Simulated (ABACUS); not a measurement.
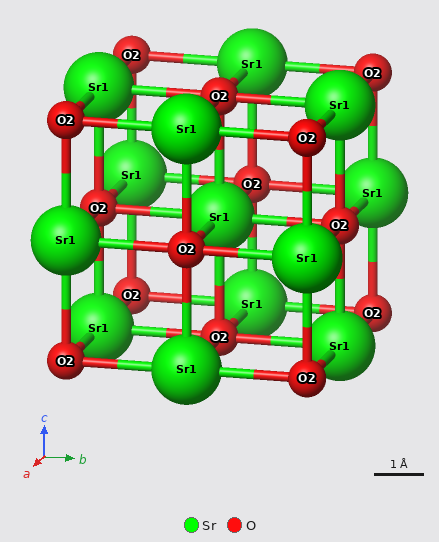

Fig. 1: The starting structure (ball-and-stick view of the cell 4 times as large as that of the calculation, set on its symmetry axes, seen slightly off an axis; atoms are numbered from 1 in the order of the input).

## Geometry relaxation, with input and output: SrO (part 1 of 3)

- system: SrO (Fm-3m, 2 atoms in the cell)
- method: Kohn-Sham DFT of a periodic cell, PBE, PseudoDojo NC SR 0.4.1 PBE standard, no spin polarisation (ABACUS 3.10.1)

The structure derives from an entry of the Crystallography Open Database.

What the program printed
```
ABACUS v3.10.1

               Atomic-orbital Based Ab-initio Computation at UStc

 ------------------------------------------------------------------------------------

 READING GENERAL INFORMATION
                           global_out_dir = OUT.SrO/
                           global_in_card = INPUT
                               pseudo_dir = ./
                              orbital_dir = ./
                                    DSIZE = 4
                                    GSIZE = 1

 READING UNITCELL INFORMATION
                                    ntype = 2
                  lattice constant (Bohr) = 1.88973
              lattice constant (Angstrom) = 1

 READING ATOM TYPE 1
                               atom label = Sr
                      L=0, number of zeta = 4
                      L=1, number of zeta = 3
                      L=2, number of zeta = 3
                      L=3, number of zeta = 1
             number of atom for this type = 1

 READING ATOM TYPE 2
                               atom label = O
                      L=0, number of zeta = 3
                      L=1, number of zeta = 3
                      L=2, number of zeta = 2
                      L=3, number of zeta = 1
             number of atom for this type = 1

                        TOTAL ATOM NUMBER = 2
DIRECT COORDINATES
    atom                   x                   y                   z     mag                  vx                  vy                  vz
taud_Sr1            0.5000000000        0.5000000000        0.5000000000  0.0000        0.0000000000        0.0000000000        0.0000000000
taud_O1            0.0000000000        0.0000000000        0.0000000000  0.0000        0.0000000000        0.0000000000        0.0000000000

                          Volume (Bohr^3) = 228.112
                             Volume (A^3) = 33.8027

 Lattice vectors: (Cartesian coordinate: in unit of a_0)
                   +0             +2.5663             +2.5663
              +2.5663                  +0             +2.5663
              +2.5663             +2.5663                  +0
 Reciprocal vectors: (Cartesian coordinate: in unit of 2 pi/a_0)
            -0.194833           +0.194833           +0.194833
            +0.194833           -0.194833           +0.194833
            +0.194833           +0.194833           -0.194833
 The esolver type has been set to : ksdft_lcao

                PAO radial cut off (Bohr) = 10

 Read in pseudopotential file is Sr.upf
                     pseudopotential type = NC
          exchange-correlation functional = PBE
                 nonlocal core correction = 1
                        valence electrons = 10
                                     lmax = 2
                           number of zeta = 3
                     number of projectors = 6
                           L of projector = 0
                           L of projector = 0
                           L of projector = 1
                           L of projector = 1
                           L of projector = 2
                           L of projector = 2
                PAO radial cut off (Bohr) = 10

 Read in pseudopotential file is O.upf
                     pseudopotential type = NC
          exchange-correlation functional = PBE
                 nonlocal core correction = 1
                        valence electrons = 6
                                     lmax = 2
                           number of zeta = 2
                     number of projectors = 5
                           L of projector = 0
                           L of projector = 0
                           L of projector = 1
                           L of projector = 1
                           L of projector = 2
     initial pseudo atomic orbital number = 9

 SETUP THE ELECTRONS NUMBER
            electron number of element Sr = 10
      total electron number of element Sr = 10
             electron number of element O = 6
       total electron number of element O = 6
            AUTOSET number of electrons:  = 16
                           occupied bands = 8
                                   NLOCAL = 64
                                   NBANDS = 12
                                   NBANDS = 12
                                   NLOCAL = 64

%%%%%%%%%%%%%%%%%%%%%%%%%%%%%%%%%%%%%%%%%%%%%%%%%%%%%%%%%%%%%%%%%%%%%%%%%%%%%%%%%%%%%%%%%%%%%%%%%%%%%%%%%%
 Warning: the number of valence electrons in pseudopotential > 2 for Sr: [Kr] 5s2
 Pseudopotentials with additional electrons can yield (more) accurate outcomes, but may be less efficient.
 If you're confident that your chosen pseudopotential is appropriate, you can safely ignore this warning.
%%%%%%%%%%%%%%%%%%%%%%%%%%%%%%%%%%%%%%%%%%%%%%%%%%%%%%%%%%%%%%%%%%%%%%%%%%%%%%%%%%%%%%%%%%%%%%%%%%%%%%%%%%

 SETUP THE PLANE WAVE BASIS
 energy cutoff for charge/potential (unit:Ry) = 400
            fft grid for charge/potential = [ 45, 45, 45 ]
                        fft grid division = [ 3, 3, 3 ]
        big fft grid for charge/potential = [ 15, 15, 15 ]
                                     nbxx = 900
                                     nrxx = 24300

 SETUP PLANE WAVES FOR CHARGE/POTENTIAL
                    number of plane waves = 30827
                         number of sticks = 1285

 PARALLEL PW FOR CHARGE/POTENTIAL
     PROC   COLUMNS(POT)             PW
        1            321           7706
        2            322           7710
        3            321           7706
        4            321           7705
 --------------- sum -------------------
        4           1285          30827
                            number of |g| = 320
                                  max |g| = 36.1378
                                  min |g| = 0.11388

----------- Double Check Mixing Parameters Begin ------------
mixing_type: broyden
mixing_beta: 0.7
mixing_gg0: 1
mixing_gg0_min: 0.1
mixing_ndim: 8
----------- Double Check Mixing Parameters End ------------

 LATTICE VECTORS: (CARTESIAN COORDINATE: IN UNIT OF A0)
                   +0             +2.5663             +2.5663
              +2.5663                  +0             +2.5663
              +2.5663             +2.5663                  +0
                       right hand lattice = 1
                                   NORM_A = 3.6293
                                   NORM_B = 3.6293
                                   NORM_C = 3.6293
                           ALPHA (DEGREE) = 60
                           BETA  (DEGREE) = 60
                           GAMMA (DEGREE) = 60

 The lattice vectors have been changed (STRU_SIMPLE.cif)

(for optimal symmetric configuration:)
                             BRAVAIS TYPE = 3
                     BRAVAIS LATTICE NAME = 03. Cubic F (face-centered)
                                    ibrav = 3
                                    IBRAV = 3
                                  BRAVAIS = FACE CENTERED CUBIC
                       LATTICE CONSTANT A = 5.1326
Original cell was already a primitive cell.
                        ROTATION MATRICES = 48
              PURE POINT GROUP OPERATIONS = 48
                   SPACE GROUP OPERATIONS = 48
                              POINT GROUP = O_h
               POINT GROUP IN SPACE GROUP = O_h

 SETUP K-POINTS
                                    nspin = 1
                   Input type of k points = Monkhorst-Pack(Gamma)
                                   nkstot = 512
                       right hand lattice = 1
(for reciprocal lattice: )
                             BRAVAIS TYPE = 2
                     BRAVAIS LATTICE NAME = 02. Cubic I (body-centered)
                                    ibrav = 2
                       right hand lattice = 1
(for k-lattice: )
                             BRAVAIS TYPE = 2
                     BRAVAIS LATTICE NAME = 02. Cubic I (body-centered)
                                    ibrav = 2
                       right hand lattice = 1
                        ROTATION MATRICES = 48
                               nkstot_ibz = 29
K-POINTS REDUCTION ACCORDING TO SYMMETRY
     IBZ    DIRECT_X    DIRECT_Y    DIRECT_Z  WEIGHT  ibz2bz
       1  0.00000000  0.00000000  0.00000000  0.0020       0
       2  0.12500000  0.12500000  0.12500000  0.0156       1
       3  0.25000000  0.25000000  0.25000000  0.0156       2
       4  0.37500000  0.37500000  0.37500000  0.0156       3
       5  0.50000000  0.50000000  0.50000000  0.0078       4
       6  0.12500000  0.12500000  0.00000000  0.0117       9
       7  0.25000000  0.25000000  0.12500000  0.0469      10
       8  0.37500000  0.37500000  0.25000000  0.0469      11
       9  0.50000000  0.50000000  0.37500000  0.0469      12
      10  0.50000000  0.37500000  0.37500000  0.0469      13
      11  0.37500000  0.25000000  0.25000000  0.0469      14
      12  0.12500000  0.12500000  0.25000000  0.0234      15
      13  0.25000000  0.25000000  0.00000000  0.0117      18
      14  0.37500000  0.37500000  0.12500000  0.0469      19
      15  0.50000000  0.50000000  0.25000000  0.0469      20
      16 -0.37500000  0.37500000  0.37500000  0.0469      21
      17  0.50000000  0.25000000  0.25000000  0.0234      22
      18  0.37500000  0.37500000  0.00000000  0.0117      27
      19  0.50000000  0.50000000  0.12500000  0.0469      28
      20 -0.25000000  0.37500000  0.37500000  0.0234      29
      21  0.50000000  0.50000000  0.00000000  0.0059      36
      22  0.37500000  0.25000000  0.12500000  0.0469      83
      23  0.50000000  0.37500000  0.25000000  0.0938      84
      24  0.50000000  0.37500000 -0.37500000  0.0469      85
      25  0.50000000  0.37500000  0.12500000  0.0469      92
      26  0.50000000  0.37500000 -0.25000000  0.0938      93
      27 -0.37500000  0.37500000  0.25000000  0.0469      94
      28 -0.12500000  0.50000000  0.37500000  0.0234     101
      29  0.50000000  0.25000000 -0.25000000  0.0117     166

                               nkstot now = 29
[... K-POINTS DIRECT COORDINATES: 29 rows ...]

           k-point number in this process = 29
       minimum distributed K point number = 29
[... stars of the k points ...]

[... K-POINTS CARTESIAN COORDINATES: 29 rows ...]

[... K-POINTS DIRECT COORDINATES: 29 rows ...]

 SETUP PLANE WAVES FOR WAVE FUNCTIONS
     energy cutoff for wavefunc (unit:Ry) = 100
              fft grid for wave functions = [ 45, 45, 45 ]
                    number of plane waves = 4957
                         number of sticks = 379

 PARALLEL PW FOR WAVE FUNCTIONS
     PROC   COLUMNS(POT)             PW
        1             95           1240
        2             94           1238
        3             95           1240
        4             95           1239
 --------------- sum -------------------
        4            379           4957

 SET NONLOCAL PSEUDOPOTENTIAL PROJECTORS
 SET NONLOCAL PSEUDOPOTENTIAL PROJECTORS
 max number of nonlocal projetors among all species is 6

 -------------------------------------------
 STEP OF RELAXATION : 1
 -------------------------------------------

 SETUP SEARCHING RADIUS FOR PROGRAM TO SEARCH ADJACENT ATOMS
                  longest orb rcut (Bohr) = 9
   longest nonlocal projector rcut (Bohr) = 1.7
                     search radius (Bohr) = 21.4
              searching radius is (Bohr)) = 21.4
         searching radius unit is (Bohr)) = 1.89
                         PeriodicBoundary = 1
                        Radius(unit:lat0) = 11.3
                                   glayer = [ 5, 5, 5 ]
                             glayer_minus = [ 4, 4, 4 ]

Find the coordinate range of the input atom(unit:lat0).
                                  min_tau = [ -20.5, -20.5, -20.5 ]
                                  max_tau = [ 23.1, 23.1, 23.1 ]
                                BoxNumber = [ 9, 9, 9 ]

 SETUP EXTENDED REAL SPACE GRID FOR GRID INTEGRATION
                          real space grid = [ 45, 45, 45 ]
                 big cell numbers in grid = [ 15, 15, 15 ]
             meshcell numbers in big cell = [ 3, 3, 3 ]
                        extended fft grid = [ 25, 25, 25 ]
                dimension of extened grid = [ 66, 66, 66 ]
                            UnitCellTotal = 125
              Atom number in sub-FFT-grid = 2
    Local orbitals number in sub-FFT-grid = 64
                                ParaV.nnr = 75184
                                 init_chg = atomic

 LCAO ALGORITHM --------------- ION=   1  ELEC=   1--------------------------------

 Density error is 0.134774923698
----------------------------------------------------------
     Energy           Rydberg                 eV
----------------------------------------------------------
 E_KohnSham     -101.5103313481      -1381.1189122022
 E_Harris       -98.6432908234       -1342.1108246698
 E_Fermi        0.6235411734         8.4837128954
----------------------------------------------------------

 LCAO ALGORITHM --------------- ION=   1  ELEC=   2--------------------------------

 Density error is 0.151108255727
----------------------------------------------------------
     Energy           Rydberg                 eV
----------------------------------------------------------
 E_KohnSham     -101.6196975276      -1382.6069154112
 E_Harris       -105.8818932207      -1440.5970628294
 E_Fermi        0.8010314438         10.8985919124
----------------------------------------------------------

 LCAO ALGORITHM --------------- ION=   1  ELEC=   3--------------------------------

 Density error is 0.027263624568
----------------------------------------------------------
     Energy           Rydberg                 eV
----------------------------------------------------------
 E_KohnSham     -101.7824776084      -1384.8216520313
 E_Harris       -101.7628634951      -1384.5547883297
 E_Fermi        0.7252756395         9.8678813175
----------------------------------------------------------

 LCAO ALGORITHM --------------- ION=   1  ELEC=   4--------------------------------

 Density error is 0.0332961054325
----------------------------------------------------------
     Energy           Rydberg                 eV
----------------------------------------------------------
 E_KohnSham     -101.7767825571      -1384.7441668835
 E_Harris       -102.4526002483      -1393.9391382931
 E_Fermi        0.7610729380         10.3549285508
----------------------------------------------------------

 LCAO ALGORITHM --------------- ION=   1  ELEC=   5--------------------------------

 Density error is 0.00397687936995
----------------------------------------------------------
     Energy           Rydberg                 eV
----------------------------------------------------------
 E_KohnSham     -101.7807602627      -1384.7982863445
 E_Harris       -101.8503904047      -1385.7456530278
 E_Fermi        0.7220665807         9.8242198326
----------------------------------------------------------

 LCAO ALGORITHM --------------- ION=   1  ELEC=   6--------------------------------

 Density error is 0.000718672331074
----------------------------------------------------------
     Energy           Rydberg                 eV
----------------------------------------------------------
 E_KohnSham     -101.7807968356      -1384.7987839447
 E_Harris       -101.7939489751      -1384.9777279833
 E_Fermi        0.7235842128         9.8448682762
----------------------------------------------------------

 LCAO ALGORITHM --------------- ION=   1  ELEC=   7--------------------------------

 Density error is 6.72237252007e-05
----------------------------------------------------------
     Energy           Rydberg                 eV
```
